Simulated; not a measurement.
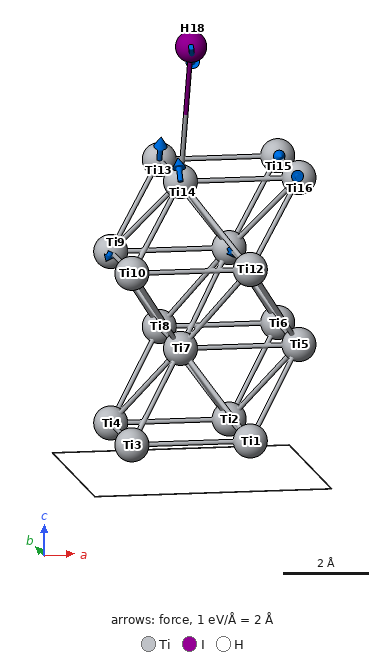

Starting geometry of a slab of composition Ti16HI (cut from the Fm-3m phase) with the computed forces as blue arrows. Style: ball-and-stick. Shown: the cell of the calculation, outlined in the plane, without the vacuum (origin shifted), slightly off an axis.

Case: 1 HI a cell, flat, over a bridge Ti-Ti site. The slab is the (1 0 0) face of Ti with HI on it. 8 atoms are held fixed.

Method: DFT PBE+D3(BJ), scalar-relativistic, plane waves, PAW. Settings: plane-wave cutoff 420 eV; k-point mesh 4 × 4 × 1; occupations gaussian; smearing width 0.1 eV; no spin polarisation; dipole correction; atoms relaxed in a fixed cell; force threshold 0.04 eV/Å; at most 100 steps.

What follows when this structure is relaxed?

Answer. It isn't relaxed: the largest force vector, on the I atom, is 0.85 eV/Å. The final displacements have little in common with the starting forces (cosine between the two patterns −0.10). The atom that moves furthest is the H atom (3.07 Å at 31° to the normal (−c side)). By element the largest moves are H 3.07 Å, I 1.98 Å, Ti 0.09 Å. The cell stays as it was. Near-neighbour distances that change, for instance: H–Ti 5.049 → 2.166 Å, H–I 1.726 → 4.223 Å, H–Ti 4.381 → 2.162 Å, H–Ti 4.343 → 2.161 Å. New near contacts form, among them: H–Ti (4.34 → 2.16 Å), H–Ti (5.05 → 2.17 Å), I–Ti (4.75 → 2.96 Å). Near contacts open, among them: H–I (1.73 → 4.22 Å). After 22 accepted moves (23 points after the start) the energy has fallen by 4.023 eV per cell of the calculation. Largest force component left free by the constraints: 0.81 eV/Å at the start, 0.0079 eV/Å at the end. 1 step only repeated the SCF at the same geometry.

Limits of the set-up: the periodic images lie only 5.7 Å apart, so the values are limited by the cell's size.

Cost: the PBE+D3(BJ) relaxation behind this (18 atoms in its input) needed 6.6 min of wall time on 4 threads of Intel Xeon 6975P-C (Granite Rapids), with a peak memory of 2.5 GiB. Launch command: `dft run input.yaml --threads 4 --pin off --max-ram 10240MiB --backend cpu --events-out ev --progress --plain --runs-dir out`. The host was shared with other jobs. The program was a development build.
